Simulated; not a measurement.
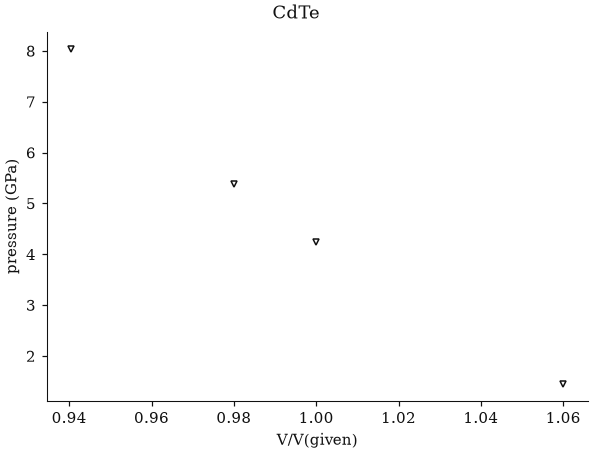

The picture above shows the pressure against V/V(given) for CdTe, space group F-43m (No. 216).

Cell as given: a = 4.533 Å, b = 4.533 Å, c = 4.533 Å, α = 60.00°, β = 60.00°, γ = 60.00°; 2 atoms.

Method: periodic Kohn-Sham DFT of a crystal at fixed atoms, scaled to the stated factor times the given cell; pressure positive in compression. Level: PBE.

method frozen-core PAW; relativity scalar; k mesh 9×9×9; occupations Fermi–Dirac; smearing width 0.08 eV; wave cutoff 420 eV; PAW set soft_2.

V(given) is 32.92 Å³/atom.

The point at V/V(given) 1.020 is left out of the plot. What does the calculation give there?

```csv
V/V(given),pressure (GPa)
1.020,3.208
```

Caveats: no spin-orbit coupling on heavy atoms; the volumes run don't bracket the minimum of the energy, so any equilibrium value is extrapolated.

Run times: 5 timed runs behind this (inputs of 2 atoms) needed 5.7 to 24 s of wall time each (median 5.9 s), on one thread of Arm Neoverse V2. The hosts were shared, so the times are rough. The program was a development build.
